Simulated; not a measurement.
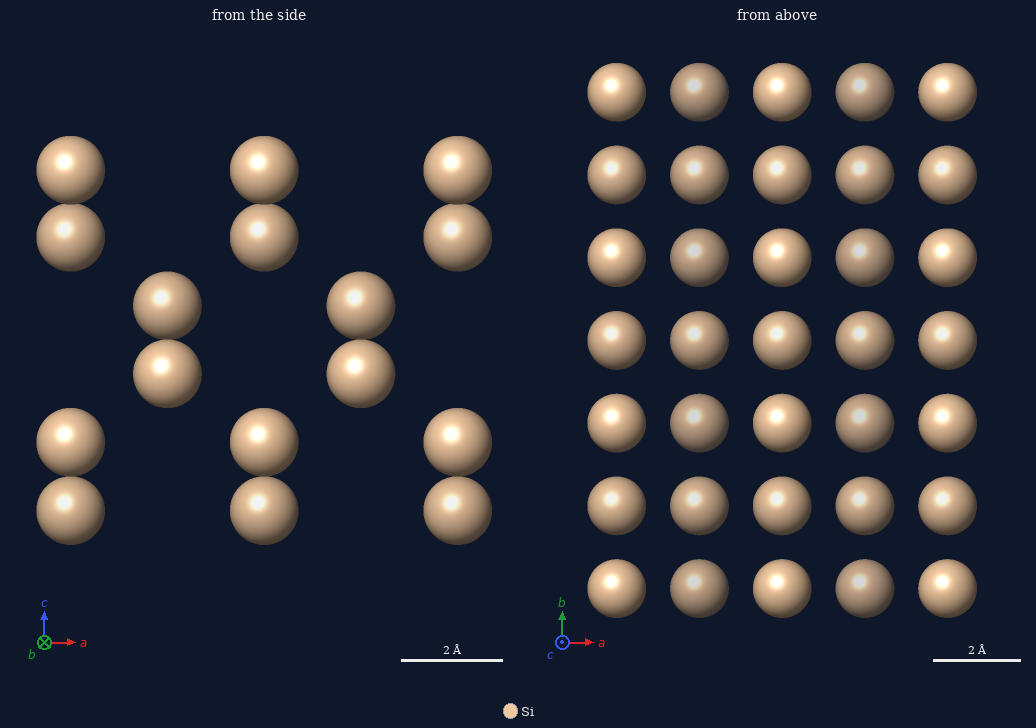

A spheres-only picture of a periodic slab, seen from the side and from above. The surface normal points up in side views; the vacuum is left out. 2×3 cells are drawn in the plane, with atoms at the edges repeated.

The cell holds 6 Si. The slab was cut from bulk Si (Fd-3m).

Q: What is its extent along the surface normal?

A: About 7 Å from the lowest to the highest atom.

Q: Count the planes and say what each contains, starting at the top.

A: Six planes: Si / Si / Si / Si / Si / Si.

Q: Give the Miller indices of the face.

A: (1 0 0).

All computed values are from DFT PBEsol, scalar-relativistic, plane waves, PAW. Settings: cutoff 420 eV, the zone sampled with 8×8×1 points, Gaussian smearing of 0.05 eV, no spin polarisation.

Q: Predict the work functions of both surfaces.

A: 5.33 eV at the top and 5.35 eV at the bottom.

Origin of the cell: a measured structure from the Crystallography Open Database, from which, or from its relaxed cell, a slab was cut. The atoms were relaxed in a fixed cell with DFT PBEsol, scalar-relativistic, plane waves, PAW, but for three held in place.

Time and hardware: a run of the PBEsol relaxation behind this (6 atoms in its input) took 1.8 min on one thread of AMD EPYC 7571, with a peak memory of 0.56 GiB. Launch command: `dft run input.yaml --threads 1 --pin off --max-ram 2560MiB --backend cpu --events-out ev --progress --plain --runs-dir out`. The host was shared, and the program was a development build.
